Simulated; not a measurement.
Ga: several calculations on one system

**1. Relaxation**

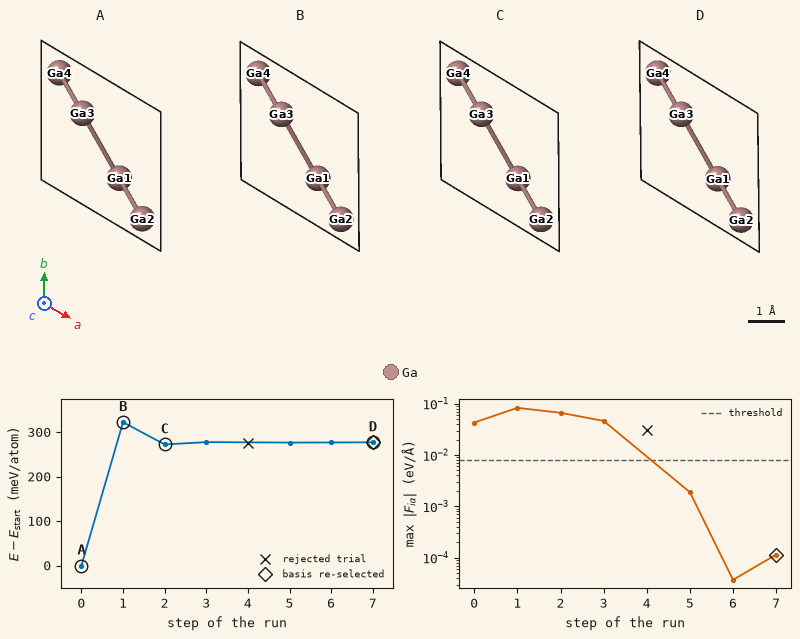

Frames of a relaxation of solid Ga (set up in Cmce), marked on the history of the run. The picture is a ball-and-stick view of the cell of the calculation, seen along the c axis.

Case: relaxed at 90 GPa.

Method: DFT r2SCAN, scalar-relativistic, plane waves, PAW.

Input file:
```yaml
crystal:
  lattice:
    - [1.9079045853, -3.3649271847, 0.0]
    - [1.9079045853, 3.3649271847, 0.0]
    - [0.0, 0.0, 3.9094577728]
  atoms:
    - { symbol: Ga, position: [0.653793913, 0.346206087, 0.4201764918] }
    - { symbol: Ga, position: [0.846206087, 0.153793913, 0.9201764918] }
    - { symbol: Ga, position: [0.346206087, 0.653793913, 0.5798235082] }
    - { symbol: Ga, position: [0.153793913, 0.846206087, 0.0798235082] }
basis:
  ecutwfc: 500
kpoints:
  mp_grid: { grid: [12, 12, 12] }
hamiltonian:
  xc: r2scan
scf:
  occupations: { method: gaussian, width: 0.1 }
output:
  forces: true
  stress: true
  eigenvalues: true
  write_density: true
  write_potential: true
  elf: true
  volumetric_format: npy
relax:
  adjacent_minimum: "off"
  f_tol: 0.008
  max_steps: 50
  cell: { stress_tol: 0.08, p_target: 90.0 }
```

Launched with:
```bash
dft run input.yaml --threads 1 --pin off --max-ram 2560MiB --backend cpu --events-out ev --progress --plain --runs-dir out
```

Q: What happens along the run?

A: Over 5 accepted moves (7 points after the start) the energy rises by 277 meV per atom. With the target pressure of 90 GPa, the enthalpy E + pV changes by −29.4 meV per atom. The largest force component goes from 0.043 to 0.00012 eV/Å. The pressure goes from 74.15 to 89.98 GPa. The line search rejected the trial step at point 4 of the run, counted from 0. The SCF was repeated once at an unchanged geometry on a basis and grid sized afresh for the cell, which shifted the energy by 0.3 meV per atom at most. The largest moves relative to the cell, 0.030 Å, are those of Ga1, Ga2, Ga3 and Ga4. Ga3 goes roughly along [0 −1 −3]. The volume changes by −4.3 %, with a = b 3.868 → 3.855 Å (−0.3 %), c 3.909 → 3.819 Å (−2.3 %), γ 120.9° → 122.2°. Among the contacts that change: Ga1–Ga3 2.389 → 2.348 Å, Ga1–Ga3 (another image) 2.162 → 2.130 Å, Ga1–Ga2 2.345 → 2.321 Å, Ga1–Ga4 2.326 → 2.304 Å. The space group stays Cmce (No. 64). Energy changes below include the shifts from bases selected anew. From step 0 to 1: Ga atoms move most (0.02 Å), volume −5.0 %, energy +322 meV per atom. From step 1 to 2: volume +0.7 %, energy −50.1 meV per atom. From step 2 to 7: energy +4.8 meV per atom.

| step | E − E(0), meV/atom | largest force component, eV/Å | pressure, GPa | volume, Å³/atom | note |
| --- | --- | --- | --- | --- | --- |
| 0 | 0.00 | 0.0430 | 74.15 | 12.549 |  |
| 1 | 322.40 | 0.0830 | 92.95 | 11.925 |  |
| 2 | 272.27 | 0.0665 | 90.00 | 12.013 |  |
| 3 | 277.58 | 0.0462 | 90.13 | 12.002 |  |
| 4 | 276.23 | 0.0306 | 89.80 | 12.005 | rejected |
| 5 | 276.51 | 0.0019 | 89.98 | 12.004 |  |
| 6 | 276.74 | 0.0000 | 90.00 | 12.004 |  |
| 7 | 277.09 | 0.0001 | 89.98 | 12.004 | same geometry, new basis |

**2. Relaxation**

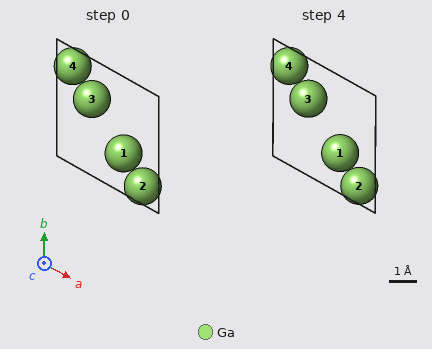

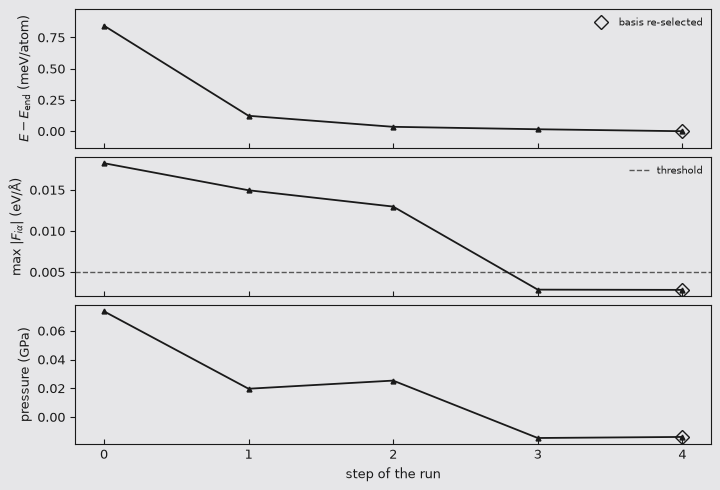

First and last geometry of a relaxation of a crystal of Ga (set up in Cmce), with the history of the run. The picture is a spheres-only view of the cell of the calculation, seen along the c axis.

Theory: DFT r2SCAN, scalar-relativistic, plane waves, PAW.

Input
```yaml
crystal:
  lattice:
    - [2.2160233304, -3.7989918401, 0.0]
    - [2.2160233304, 3.7989918401, 0.0]
    - [0.0, 0.0, 4.55550353]
  atoms:
    - { symbol: Ga, position: [0.65569572, 0.34430428, 0.41540139] }
    - { symbol: Ga, position: [0.84430428, 0.15569572, 0.91540139] }
    - { symbol: Ga, position: [0.34430428, 0.65569572, 0.58459861] }
    - { symbol: Ga, position: [0.15569572, 0.84430428, 0.08459861] }
basis:
  ecutwfc: 500
kpoints:
  mp_grid: { grid: [12, 12, 10] }
hamiltonian:
  xc: r2scan
scf:
  occupations: { method: gaussian, width: 0.1 }
output:
  forces: true
  stress: true
  eigenvalues: true
relax:
  adjacent_minimum: "off"
  f_tol: 0.005
  max_steps: 80
  cell: { stress_tol: 0.05 }
```

Command:
```bash
dft run input.yaml --threads 1 --pin off --max-ram 2560MiB --backend cpu --events-out ev --progress --plain --runs-dir out
```

Question: Read the history and describe the run.

Answer: It converged. No atom moves by more than 0.005 Å relative to the cell. The drawn cell changes as follows: a = b 4.398 → 4.408 Å (+0.2 %), c 4.556 → 4.518 Å (−0.8 %), γ 119.5° → 118.9°; the volume changes by +0.2 %. Near-neighbour distances that change, for instance: Ga1–Ga2 2.691 → 2.672 Å, Ga1–Ga3 2.749 → 2.764 Å, Ga1–Ga4 2.680 → 2.691 Å. The space group stays Cmce (No. 64). Over 3 accepted moves (4 points after the start) the energy falls by 0.8 meV per atom. The largest force component goes from 0.018 to 0.0028 eV/Å. The pressure goes from 0.07 to −0.01 GPa. The SCF was repeated once at an unchanged geometry on a basis and grid sized afresh for the cell, which shifted the energy by less than 0.05 meV per atom at most. The run took 2.7 min on 1 thread of Intel(R) Xeon(R) 6975P-C (Granite Rapids), on a shared host, peak memory 1.1 GiB.

**3. A change**

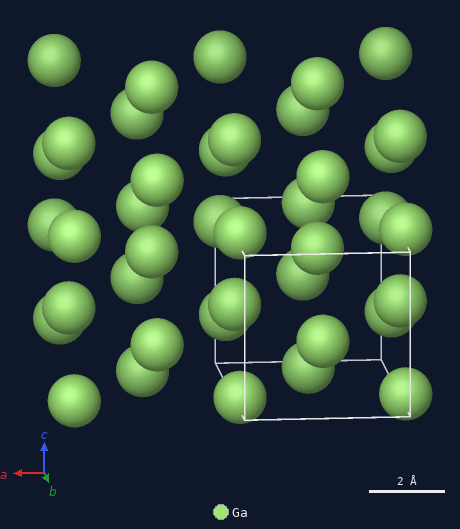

The starting point is a crystal of Ga (set up in Cmce). A spheres-only model of the conventional cell (2 times the calculation's cell), repeated 2 × 1 × 2 with one cell outlined, seen from a free direction. Lengths and directions refer to the drawn axes.

Level of theory: DFT r2SCAN, scalar-relativistic, plane waves, PAW. (plane-wave cutoff 500 eV; k-point mesh 12 × 12 × 10; occupations gaussian; smearing width 0.1 eV; no spin polarisation)

The variant: The crystal is put under a hydrostatic pressure of 50 GPa. Cell and atoms are relaxed at that pressure.

Input
```yaml
crystal:
  lattice:
    - [1.9965097832, -3.4669545757, 0.0]
    - [1.9965097832, 3.4669545757, 0.0]
    - [0.0, 0.0, 4.0792133661]
  atoms:
    - { symbol: Ga, position: [0.6545162566, 0.3454837434, 0.4168959359] }
    - { symbol: Ga, position: [0.8454837434, 0.1545162566, 0.9168959359] }
    - { symbol: Ga, position: [0.3454837434, 0.6545162566, 0.5831040641] }
    - { symbol: Ga, position: [0.1545162566, 0.8454837434, 0.0831040641] }
basis:
  ecutwfc: 500
kpoints:
  mp_grid: { grid: [12, 12, 10] }
hamiltonian:
  xc: r2scan
scf:
  occupations: { method: gaussian, width: 0.1 }
output:
  forces: true
  stress: true
  eigenvalues: true
relax:
  adjacent_minimum: "off"
  f_tol: 0.008
  max_steps: 50
  cell: { stress_tol: 0.08, p_target: 50.0 }
```

Launched with:
```bash
dft run input.yaml --threads 1 --pin off --max-ram 2560MiB --backend cpu --events-out ev --progress --plain --runs-dir out
```

Question: What is the effect?

Answer: It costs 631 meV per atom. Pressure: 0.0 GPa before, 50.0 GPa after. Cell: a 4.479 → 3.919 Å (−12.5 %), b 7.594 → 6.912 Å (−9.0 %), c 4.518 → 4.015 Å (−11.1 %). Volume −29.2 %. The largest moves relative to the cell, 0.025 Å, are those of Ga1, Ga2, Ga3 and Ga4. Ga1 goes along [0 1 2]. Among the bonded contacts that change: Ga–Ga 2.764 → 2.453 Å, Ga–Ga 2.691 → 2.389 Å, Ga–Ga 2.490 → 2.220 Å, Ga–Ga 2.672 → 2.408 Å. The space group stays Cmce (No. 64).

The changed structure in the same view:

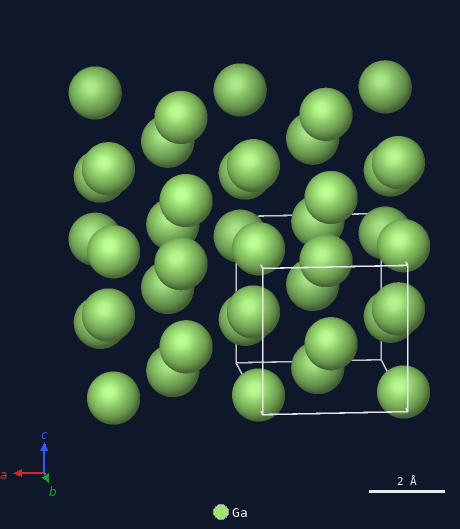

**4. Series**

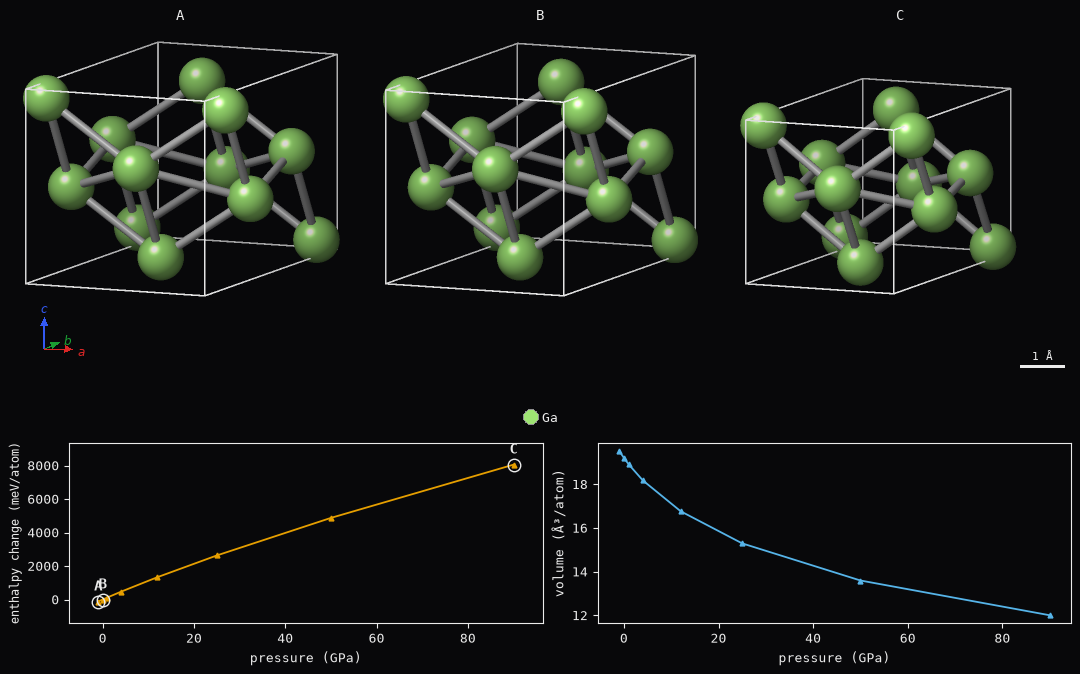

Members of a series of calculations on crystalline Ga (set up in Cmce), marked on the first curve. Style: ball-and-stick. Shown: the conventional cell (2 times the calculation's cell), slightly off an axis. Lengths and directions refer to the drawn axes.

All numbers below come from DFT r2SCAN, scalar-relativistic, plane waves, PAW. Settings: plane-wave cutoff 500 eV; occupations gaussian; smearing width 0.1 eV; no spin polarisation. The k-mesh is chosen for each cell (12×12×10, 12×12×12).

**Describe the series.**

The structure is relaxed at several pressures. A (pressure −1.0 GPa): enthalpy change −121 meV/atom, volume 19.52 Å³ per atom. B (pressure 0.0 GPa): enthalpy change 0.0 meV/atom, volume 19.21 Å³ per atom. C (pressure 90.0 GPa): enthalpy change 8051 meV/atom, volume 12.00 Å³ per atom. The rest compares A with C. The drawn cell changes as follows: a 4.505 → 3.724 Å (−17.3 %), b 7.632 → 6.751 Å (−11.5 %), c 4.543 → 3.819 Å (−15.9 %); the volume changes by −38.5 %. Near-neighbour distances before and after: Ga–Ga 2.779 → 2.348 Å, Ga–Ga 2.706 → 2.304 Å, Ga–Ga 2.504 → 2.130 Å.
